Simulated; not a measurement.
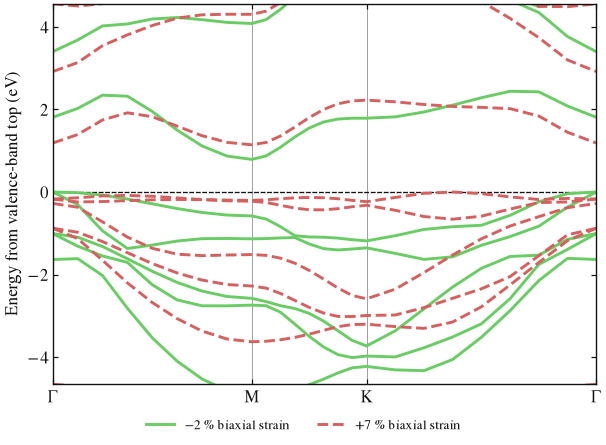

Band structures of SnSeS (slab), 3 atoms in the cell, in two conditions, on a common k axis. Each is counted from its own valence-band top. Computed with an electronic-structure code: DFT PBE+D3(BJ), scalar-relativistic, plane waves, PAW, no spin polarisation.

What does the change do to the gap?

Answer. With −2 % biaxial strain the gap along the path is 0.79 eV, indirect; with +7 % biaxial strain the gap along the path is 1.14 eV, indirect. The change is 0.35 eV from the first to the second.

The top valence band spans 1.2 eV in the first set and 0.2 eV in the second.

Of two timed runs behind this (PBE+D3(BJ) relaxation), the shorter needed 47 s of wall time and the longer 62 s, on one thread of Intel Xeon 6975P-C (Granite Rapids). Shared hosts; development build.
